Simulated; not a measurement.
# Mending a single-point calculation on Cs2SiAs2

System: Cs2SiAs2 (10 atoms in the cell).
Method of run 1: DFT, r2SCAN, plane waves, PAW, Ueff = -5 eV on As p, no spin polarisation.

The structure derives from an entry of the Crystallography Open Database. Some settings of this run were made unusual or wrong on purpose. Text and figures count atoms from 1; the logs count them from 0 in places.

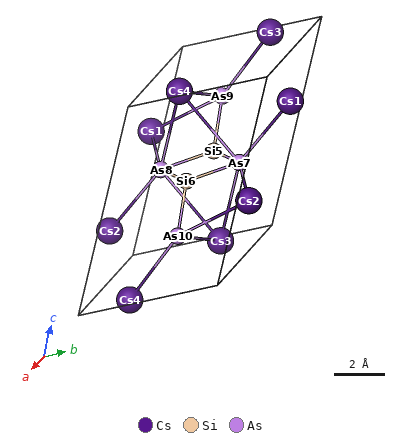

Fig. 1: The input geometry (ball-and-stick view of the cell of the calculation, seen at an oblique angle; atoms are numbered from 1 in the order of the input).

**Input file, run 1**
```yaml
crystal:
  lattice:
    - [0.0, 0.0, 6.36537]
    - [7.151126, -3.753288, 3.182685]
    - [7.151126, 3.753288, -3.182685]
  atoms:
    - { symbol: Cs, position: [0.3356, 0.0173, 0.6885] }
    - { symbol: Cs, position: [0.6644, 0.9827, 0.3115] }
    - { symbol: Cs, position: [0.1644, 0.6885, 0.0173] }
    - { symbol: Cs, position: [0.8356, 0.3115, 0.9827] }
    - { symbol: Si, position: [0.25, 0.5, 0.5] }
    - { symbol: Si, position: [0.75, 0.5, 0.5] }
    - { symbol: As, position: [0.3458, 0.7452, 0.4368] }
    - { symbol: As, position: [0.6542, 0.2548, 0.5632] }
    - { symbol: As, position: [0.1542, 0.4368, 0.7452] }
    - { symbol: As, position: [0.8458, 0.5632, 0.2548] }
  symmetry: { tolerance: 0.0003 }
kpoints:
  mp_grid: { grid: [4, 4, 4], shift: [0, 0, 0] }
magnetization:
  spin_polarized: false
scf:
  occupations: { method: fermi_dirac }
  max_iter: 100
hamiltonian:
  pseudopotentials: { kind: paw }
  xc: r2scan
  hubbard: { sites: [{ species: As, l: p, u_eff: -5.0 }] }
basis:
  ecutwfc: 500
output:
  forces: true
  stress: true
  eigenvalues: true
```

Command:
```bash
dft run input.yaml --threads 1 --pin off --max-ram 2560MiB --backend cpu --events-out ev --progress --plain --runs-dir out
```

Hardware: 1 thread of an x86-64 CPU, shared host.

**Output, shortened to warnings, some set-up lines, iterations and results (run 1)**
```
Basis set: ecut = 500 eV, 8661 PW (Γ), exchange–correlation on 192×256×256 points (64 copies of the dense FFT grid, shifted against one another)
Symmetry: 8 space group operations
k-points: 18 of 64
Initial density: superposition of atomic densities (chi_scale 0.1, normalization cell, long waves of neutral atoms under a Hubbard term (reshape's long-wave potential 0.04 eV rms, cloud 3.63 Å wide))
[...]
SCF iter   1: F=—  HF=-43502.077992 eV  |F-HF|=—  |Δ(HF+E_count)|=         —  Δρ=2.95e-2  dr2=5.82e0  dr2_τ=2.28e-2  ethr=3.10e-3  ⟨swp⟩=9.2  Hψ=5328  notcnv=0
SCF iter   2: F=—  HF=-43499.203967 eV  |F-HF|=—  |Δ(HF+E_count)|=    2.87e0  Δρ=1.58e-2  dr2=9.87e-1  dr2_τ=9.21e-3  ethr=3.10e-3  ⟨swp⟩=3.9  Hψ=1975  notcnv=0
SCF iter   3: F=—  HF=-43498.596152 eV  |F-HF|=—  |Δ(HF+E_count)|=   6.08e-1  Δρ=4.78e-3  dr2=8.28e-2  dr2_τ=1.30e-3  ethr=9.49e-4  ⟨swp⟩=3.5  Hψ=1912  notcnv=0
SCF iter   4: F=—  HF=-43498.569647 eV  |F-HF|=—  |Δ(HF+E_count)|=   2.65e-2  Δρ=1.13e-3  dr2=5.29e-3  dr2_τ=9.01e-5  ethr=7.96e-5  ⟨swp⟩=2.8  Hψ=1927  notcnv=0
SCF iter   5: F=—  HF=-43498.571250 eV  |F-HF|=—  |Δ(HF+E_count)|=   1.60e-3  Δρ=2.80e-4  dr2=4.00e-4  dr2_τ=5.76e-6  ethr=5.09e-6  ⟨swp⟩=2.6  Hψ=2065  notcnv=0
SCF iter   6: F=—  HF=-43498.571506 eV  |F-HF|=—  |Δ(HF+E_count)|=   2.56e-4  Δρ=8.72e-5  dr2=4.43e-5  dr2_τ=1.00e-6  ethr=3.85e-7  ⟨swp⟩=2.0  Hψ=2074  notcnv=0
SCF iter   7: F=—  HF=-43498.571445 eV  |F-HF|=—  |Δ(HF+E_count)|=   6.12e-5  Δρ=3.55e-5  dr2=6.71e-6  dr2_τ=1.07e-7  ethr=4.26e-8  ⟨swp⟩=2.0  Hψ=2080  notcnv=0
SCF iter   8: F=—  HF=-43498.571448 eV  |F-HF|=—  |Δ(HF+E_count)|=   2.68e-6  Δρ=9.49e-6  dr2=3.54e-7  dr2_τ=1.08e-8  ethr=6.45e-9  ⟨swp⟩=2.0  Hψ=2095  notcnv=0
SCF iter   9: F=-43498.571448 eV  HF=-43498.571448 eV  |F-HF|=4.54e-9  |Δ(HF+E_count)|=   3.05e-7  Δρ=1.96e-6  dr2=2.00e-8  dr2_τ=2.93e-10  ethr=9.62e-11  ⟨swp⟩=9.2  Hψ=5246  …
SCF 1 converged in 9 iterations: F = -43498.571448 eV  dr2 = 2.00e-8
SCF converged after 9 iterations
Free energy (F): -43498.571448 eV
Harris-Foulkes:  -43498.571448 eV  (|F-HF|=4.54e-9)
Internal energy: -43498.551643 eV  (E = F + TS)
E sigma→0 (E₀):  -43498.561546 eV
Entropy (-TS):   -0.019805 eV (-1.980 meV/atom)
Fermi energy:    7.976678 eV
--- Per-component energies (eV) ---
  E_band       = -1296.374998
  E_kinetic    = 1071.688975
  E_local      = -10916.845633  (includes V_loc(G=0)·N_el)
  E_nonlocal   = -2514.316800
  E_hartree    = 5599.389526
  E_xc         = -1055.599864
  E_vxc        = -995.702375  (∫ρ·V_xc dr)
  E_hubbard    = -12.820772  (on-site DFT+U / exact-exchange correction)
  E_vhub       = 14.423227  (the Hubbard potential's part of the band-sum identity)
  E_paw        = -28802.255471  (= ΣΔE_a)
  E_vpaw       = 797.141183  (= ΣTr[D̂ρ^β])
  E_aug_tail   = -0.000013  (compensation charges beyond the density's cutoff)
  E_vtau       = 48.449341  (kinetic-family band-sum trace: ∫τ·v_τ [+ j·A + Jᵃ·Aᵃ] dr)
  E_ewald      = -6862.008612
  E_core_change = -5.782980  (= ΣΔE_core)
  E_smearing   = -0.019805  (= −TS)
  E_closure    = 0.000000  (closes the sum)
  Σ components = -43498.571448   (vs F -43498.571448, Δ=0.00e0)
--- Forces (eV/Å), atoms counted from 1 ---
  atom   1  Cs    -0.00709731     0.06899002     0.00000000
  atom   2  Cs     0.00709731    -0.06899002    -0.00000000
  atom   3  Cs    -0.00709731    -0.06899002     0.00000000
  atom   4  Cs     0.00709731     0.06899002     0.00000000
  atom   5  Si     0.00000000     0.00000000     0.00000000
  atom   6  Si     0.00000000     0.00000000     0.00000000
  atom   7  As     0.45850598    -0.33627572     0.00000000
  atom   8  As    -0.45850598     0.33627572    -0.00000000
  atom   9  As     0.45850598     0.33627572     0.00000000
  atom  10  As    -0.45850598    -0.33627572     0.00000000
  max |Σ_I F_I| component: 5.55e-17 eV/Å
--- Stress (GPa, compression-positive) ---
        2.566973       0.000000       0.000000
        0.000000       1.987933       0.000000
        0.000000       0.000000       2.220960
  P = ⅓ Tr σ = 2.2586 GPa (22.586 kbar)
Occupation matrices written to [file]
```

Question: Diagnose this run and give a change of the input that cures it.

Answer: The input was spoiled on purpose: an enormous or negative U (`hamiltonian.hubbard`). Such a U lies far outside the physical range. The run converged all the same; its numbers are those of the faulty input and shouldn't be used.

A run of the same system that converges differs from this input as follows (lines with − go, lines with + come):
```diff
-  max_iter: 100
-  hubbard: { sites: [{ species: As, l: p, u_eff: -5.0 }] }
```

**Output, shortened to warnings, some set-up lines, iterations and results (run 2)**
```
Basis set: ecut = 500 eV, 8661 PW (Γ), exchange–correlation on 192×256×256 points (64 copies of the dense FFT grid, shifted against one another)
Symmetry: 8 space group operations
k-points: 18 of 64
Initial density: superposition of atomic densities (neutral atoms: chi_scale 0, normalization atom), corrected by the library's trained network
[...]
SCF iter   1: F=—  HF=-43486.093784 eV  |F-HF|=—  |Δ(HF+E_count)|=         —  Δρ=3.83e-3  dr2=9.48e-2  dr2_τ=2.99e-2  ethr=1.77e-3  ⟨swp⟩=9.7  Hψ=5302  notcnv=0
SCF iter   2: F=—  HF=-43486.167861 eV  |F-HF|=—  |Δ(HF+E_count)|=   7.41e-2  Δρ=1.79e-3  dr2=1.39e-2  dr2_τ=5.01e-4  ethr=9.11e-5  ⟨swp⟩=2.0  Hψ=2445  notcnv=0  defer=3
SCF iter   3: F=—  HF=-43486.165383 eV  |F-HF|=—  |Δ(HF+E_count)|=   2.48e-3  Δρ=7.48e-4  dr2=2.04e-3  dr2_τ=1.15e-4  ethr=1.34e-5  ⟨swp⟩=2.0  Hψ=1557  notcnv=0  defer=3
SCF iter   4: F=—  HF=-43486.165384 eV  |F-HF|=—  |Δ(HF+E_count)|=   6.91e-7  Δρ=2.17e-4  dr2=1.45e-4  dr2_τ=7.77e-6  ethr=1.96e-6  ⟨swp⟩=2.0  Hψ=1624  notcnv=0  defer=3
SCF iter   5: F=—  HF=-43486.165442 eV  |F-HF|=—  |Δ(HF+E_count)|=   5.77e-5  Δρ=5.21e-5  dr2=1.34e-5  dr2_τ=3.54e-7  ethr=1.39e-7  ⟨swp⟩=2.0  Hψ=2042  notcnv=0  defer=3
SCF iter   6: F=—  HF=-43486.165410 eV  |F-HF|=—  |Δ(HF+E_count)|=   3.12e-5  Δρ=1.24e-5  dr2=7.00e-7  dr2_τ=1.97e-8  ethr=1.29e-8  ⟨swp⟩=2.0  Hψ=2070  notcnv=0  defer=3
SCF iter   7: F=-43486.165411 eV  HF=-43486.165411 eV  |F-HF|=2.68e-9  |Δ(HF+E_count)|=   5.43e-7  Δρ=2.43e-6  dr2=4.18e-8  dr2_τ=1.22e-9  ethr=9.62e-11  ⟨swp⟩=10.2  Hψ=5113  …
SCF 1 converged in 7 iterations: F = -43486.165411 eV  dr2 = 4.18e-8
SCF converged after 7 iterations
Free energy (F): -43486.165411 eV
Harris-Foulkes:  -43486.165411 eV  (|F-HF|=2.68e-9)
Internal energy: -43486.165164 eV  (E = F + TS)
E sigma→0 (E₀):  -43486.165288 eV
Entropy (-TS):   -0.000247 eV (-0.025 meV/atom)
Fermi energy:    7.380787 eV
--- Per-component energies (eV) ---
  E_band       = -1292.719987
  E_kinetic    = 1074.211083
  E_local      = -10936.446587  (includes V_loc(G=0)·N_el)
  E_nonlocal   = -2515.216923
  E_hartree    = 5618.601280
  E_xc         = -1056.911397
  E_vxc        = -997.335269  (∫ρ·V_xc dr)
  E_paw        = -28802.611016  (= ΣΔE_a)
  E_vpaw       = 796.421318  (= ΣTr[D̂ρ^β])
  E_aug_tail   = -0.000013  (compensation charges beyond the density's cutoff)
  E_vtau       = 48.426443  (kinetic-family band-sum trace: ∫τ·v_τ [+ j·A + Jᵃ·Aᵃ] dr)
  E_ewald      = -6862.008612
  E_core_change = -5.782980  (= ΣΔE_core)
  E_smearing   = -0.000247  (= −TS)
  E_closure    = -0.000000  (closes the sum)
  Σ components = -43486.165411   (vs F -43486.165411, Δ=0.00e0)
--- Forces (eV/Å), atoms counted from 1 ---
  atom   1  Cs    -0.02177281     0.05733145    -0.00000000
  atom   2  Cs     0.02177281    -0.05733145    -0.00000000
  atom   3  Cs    -0.02177281    -0.05733145     0.00000000
  atom   4  Cs     0.02177281     0.05733145     0.00000000
  atom   5  Si     0.00000000     0.00000000     0.00000000
  atom   6  Si     0.00000000     0.00000000     0.00000000
  atom   7  As     0.25004067    -0.24556675     0.00000000
  atom   8  As    -0.25004067     0.24556675     0.00000000
  atom   9  As     0.25004067     0.24556675     0.00000000
  atom  10  As    -0.25004067    -0.24556675     0.00000000
  max |Σ_I F_I| component: 2.78e-17 eV/Å
--- Stress (GPa, compression-positive) ---
        1.776144       0.000000       0.000000
        0.000000       1.537941       0.000000
        0.000000       0.000000       1.772787
  P = ⅓ Tr σ = 1.6956 GPa (16.956 kbar)
```

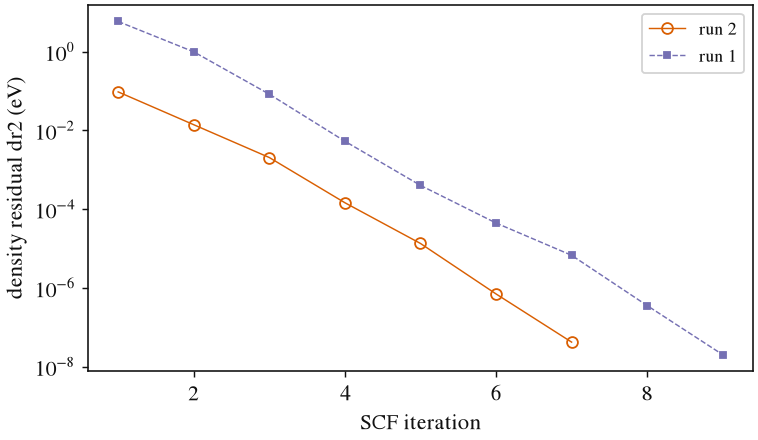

Fig. 2: Convergence of the two runs: density residual dr2 against the SCF iteration. Run 2 takes 7 iterations in all, and run 1 takes 9.

**The two runs side by side**

| quantity | run 1 | run 2 |
| --- | --- | --- |
| outcome | converged | converged |
| free energy per atom (eV) | −4349.8571 | −4348.6165 |
| energy per atom, smearing taken to zero (eV) | −4349.8562 | −4348.6165 |
| pressure (GPa) | 2.26 | 1.70 |
| largest force (eV/Å) | 0.569 | 0.350 |
| SCF iterations | 9 | 7 |
| irreducible k-points | 18 | 18 |
| plane waves at Γ | 8661 | 8661 |
| wall time (shared host) | 30 s | 22 s |

The total energies belong to different models, so their difference says nothing on which is more stable or more accurate. The pressure goes from 2.26 to 1.70 GPa. The largest force goes from 0.569 to 0.350 eV/Å. The SCF takes 7 iterations against 9. The two runs start from different initial densities, which also moves the count.
